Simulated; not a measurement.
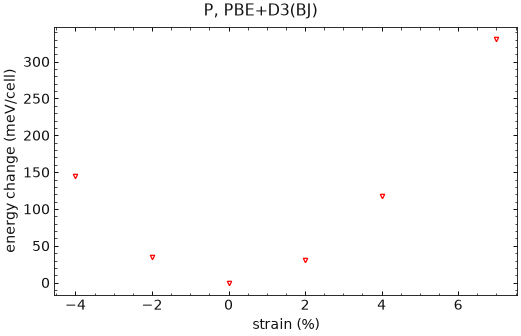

The picture above shows the energy change against strain for P (a slab or sheet, periodic in two directions).

Starting cell:
```yaml
crystal:
  lattice:
    - [3.29620, 0.00000, 0.00000]
    - [0.00000, 4.43920, 0.00000]
    - [0.00000, 0.00000, 30.33670]
  atoms:
    - { symbol: P, position: [0.50000, 0.91750, 0.46501] }
    - { symbol: P, position: [0.00000, 0.58250, 0.46501] }
    - { symbol: P, position: [0.50000, 0.08250, 0.53499] }
    - { symbol: P, position: [0.00000, 0.41750, 0.53499] }
```

Computed with an electronic-structure code: a free-standing sheet under strain in its plane, atoms relaxed at each strain, energy counts from the given unstrained cell, the sheet is isolated along c, plane waves with PAW datasets, Γ-centred k mesh. Level: PBE with D3(BJ), no spin polarisation.

wave cutoff 420 eV; k mesh 10×8×1; occupations Gaussian; smearing width 0.02 eV; boundary isolated; strain kind biaxial.

Question: Is the starting structure at a minimum along this coordinate?

Answer: Yes: the energy rises on both sides of the starting structure, which is therefore a minimum along this path.

Note: a crossing between the sampled k points may be missed.

Wall-clock times with 4 atoms in the input: PBE+D3(BJ) relaxation (5 runs), 58 to 73 s each on one thread of Intel Xeon at 2.7 GHz; PBE+D3(BJ) cell relaxation, 76 s on one thread of Intel Xeon 6975P-C (Granite Rapids). The times give a sense of scale, and aren't a controlled comparison. The hosts were shared, and the program was a development build.
